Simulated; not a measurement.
System: Ge on a slab of content Si.

Starting cell:
```yaml
crystal:
  lattice:
    - [3.84170, 0.00000, 0.00000]
    - [0.00000, 3.84170, 0.00000]
    - [0.00000, 0.00000, 23.79130]
  atoms:
    - { symbol: Si, position: [0.00000, 0.50000, 0.35727] }
    - { symbol: Si, position: [0.00000, 0.00000, 0.41436] }
    - { symbol: Si, position: [0.50000, 0.00000, 0.47145] }
    - { symbol: Si, position: [0.50000, 0.50000, 0.52821] }
    - { symbol: Si, position: [0.00000, 0.50000, 0.58539] }
    - { symbol: Si, position: [0.00000, 0.00000, 0.64137] }
```

Method: adsorption at several starting sites on a slab cut from the named crystal, one adsorbate a surface cell, the lower planes held, the adsorption energy counts from the clean slab and the free, spin-polarised adsorbate, negative where bound, plane waves with PAW datasets, Γ-centred k mesh. Level: PBEsol, collinear spin.

- crystal formula: Si
- crystal space group number: 227
- Miller index h: 1
- Miller index k: 0
- Miller index l: 0
- top plane: Si
- bottom plane: Si
- planes: 6
- surface cell: (1, 1)
- slab thickness as cut: 6.79 Å
- vacuum: 17 Å
- surface area: 14.76 Å²
- wave cutoff: 420 eV
- k mesh: 8×8×1
- occupations: Gaussian
- smearing width: 0.05 eV
- boundary: dipole corrected
- adsorbate: Ge

Sites are named by a rule of distances and placed in fractions of the cell vectors a and b; the slab's top layers relax too; key: 1 = top site at (0.00, 0.00); 2 = hollow site at (0.50, 0.50); 3 = bridge site at (0.50, 0.00).

Predict the adsorption energy of each starting site.

Among these starts the lowest is no. 3, at −4.522 eV; the next, no. 2, is 0.051 eV higher.

```tsv
starting site	adsorption energy (eV)	height over highest slab atom (Å)	dipole change (e Å)
no. 1	-3.697	2.348	0.041
no. 2	-4.471	0.449	0.087
no. 3	-4.522	1.428	0.005
```

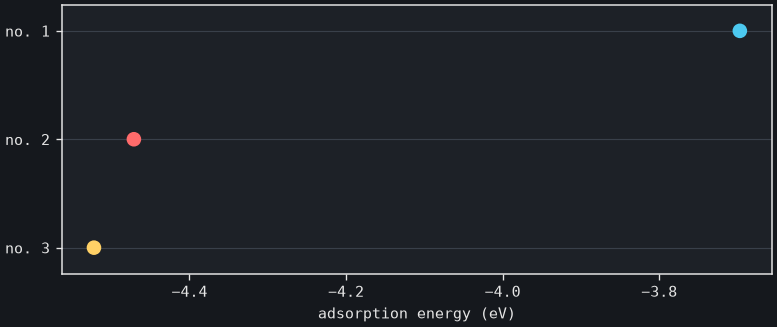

Keep in mind: starting moments lost; xc potential rough in thin density.

Time and hardware: 4 timed runs behind this (PBEsol relaxation; inputs of 6 to 7 atoms) took 1.8 to 9.5 min of wall time each, on one thread of AMD EPYC 7571 or Arm Neoverse V2. Launch command: `dft run input.yaml --threads 1 --pin off --max-ram 2560MiB --backend cpu --events-out ev --progress --plain --runs-dir out`. The hosts were shared, and the program was a development build.
